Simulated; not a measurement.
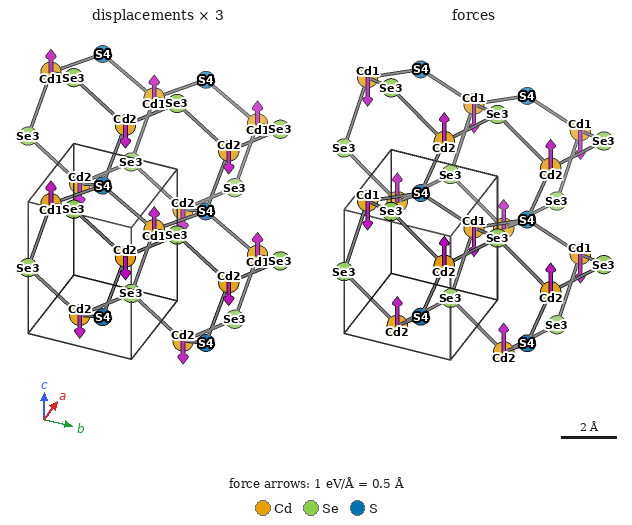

Left: a symmetric starting cell of Cd2SeS (made from another compound by putting Cd in place of Zn), with purple arrows for the displacements applied to it (without the part that the change of the cell carries along). Right: the displaced structure with the computed forces. Besides, the cell is strained by −6.0 % along c and +3.0 % across it (volume −0.4 %). The picture is a ball-and-stick view of the cell of the calculation, repeated 1 × 2 × 2 with one cell outlined, seen from a free direction.

The calculation used an electronic-structure code, DFT PBEsol, scalar-relativistic, plane waves, PAW. (plane-wave cutoff 420 eV; k-point mesh 8 × 8 × 8; occupations gaussian; smearing width 0.01 eV; no spin polarisation)

How do the forces relate to the distortion?

Answer. The Cd atoms are displaced by 0.35 Å relative to the cell: Cd2 0.35 Å along −c. No relaxation follows. The starting cell wasn't computed here and needn't be at equilibrium, so the pressure needn't be due to the change alone. Near-neighbour distances before and after: Cd–Se 2.572 → 2.781 Å, Cd–S 2.485 → 2.328 Å. The space group stays P-4m2 (No. 115). The pressure is 5.7 GPa (not all of it need come from the change, since the unchanged cell can be under pressure at this level too). The principal stresses (compression positive) are 1.0 GPa along c and 8.0 GPa across it. The largest forces, 2.6 eV/Å, act on Cd1 and Cd2; on Cd1 it points along −c. The forces point straight back along the displacements (cosine −1.00).

Run time: the PBEsol single point behind this (4 atoms in its input) took 43 s (wall time) on one thread (processor not recorded). The command was `dft run input.yaml --threads 1 --pin off --max-ram 1331MiB --backend cpu --events-out ev --progress --plain --runs-dir out`. The program was a development build.
